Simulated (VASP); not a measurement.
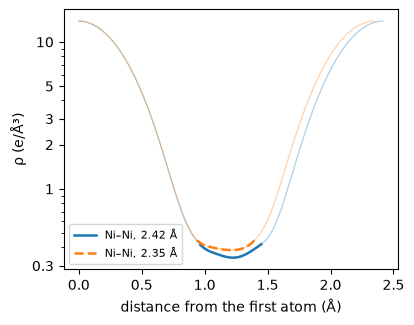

Ni. Valence charge density (pseudo) along straight lines between neighbouring atoms. Thin, pale parts lie inside the atomic spheres.

Space group P-1; a structure from a database of computed crystals, not necessarily the ambient phase; changed on purpose from its base cell (cell strained at random at fixed volume); computed pressure about 8 GPa in this cell; spin-polarised.

All numbers below come from Kohn-Sham DFT of a periodic cell, PBE, VASP PAW PBE potentials, recommended (VASP).

The density is the valence pseudo-density of a PAW calculation; it isn't the true density close to the nuclei.

What can be read from the curves?

Ni–Ni (2.42 Å): ρ is about 0.34 e/Å³ halfway.
Ni–Ni (2.35 Å): the density is about 0.38 e/Å³ at the midpoint.

Timing: the PBE single point behind this took 6 min (wall time) on one MPI rank of Intel Xeon Platinum 8375C (Ice Lake). Launch command: `mpirun -np 1 vasp_std > vasp.out`. The host was shared with other jobs.
